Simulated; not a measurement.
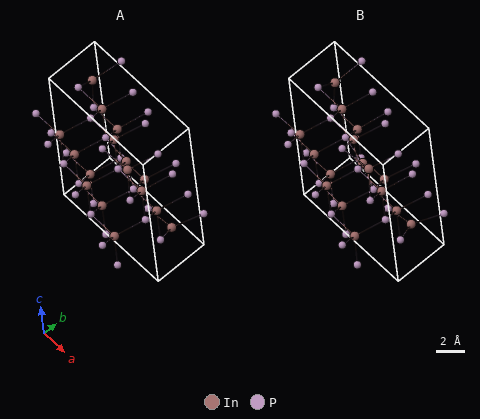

Two geometries of a defect cell of composition In16P15 (cell charge +3), drawn at one scale. One is the start of a relaxation, the other its converged end. Style: ball-and-stick. Shown: the cell of the calculation (origin shifted), slightly off an axis.

All numbers below come from DFT PBE, scalar-relativistic, plane waves, PAW. Set-up: plane-wave cutoff 420 eV; k-point mesh 2 × 2 × 2; occupations gaussian; smearing width 0.02 eV; mesh shifted by (0.5, 0.5, 0.5); no spin polarisation; atoms relaxed in a fixed cell; force threshold 0.025 eV/Å; at most 45 steps.

Which one is relaxed?

Answer. Structure B is the relaxed one. Case: P vacancy (site d), charge +3, atoms relaxed at the host's cell. After 2 accepted moves (3 points after the start) the energy has fallen by 0.414 eV per cell of the calculation. Largest force component: 0.43 eV/Å at the start, 0.018 eV/Å at the end. 1 step only repeated the SCF at the same geometry. The largest moves, 0.29 Å, are those of In atoms. Largest moves by element: In 0.29 Å, P 0.02 Å. The lattice vectors keep their values. Near-neighbour distances that change, for instance: In–P 2.541 → 2.512 Å, In–P 2.557 → 2.535 Å. Bond angles that change, for instance: In–P–In 103.4° → 97.0°, P–In–P 114.6° → 118.4°.

Limits of the set-up: the cell is charged, on a uniform background, and energies carry no finite-size correction.

A run of the PBE relaxation behind this (31 atoms in its input) took 75 s on 4 threads of Arm Neoverse V1, with a peak memory of 1.7 GiB. Launch command: `dft run input.yaml --threads 4 --pin off --max-ram 6144MiB --backend cpu --events-out ev --progress --plain --runs-dir out`. The machine was shared, so the time is rough. The program was a development build.
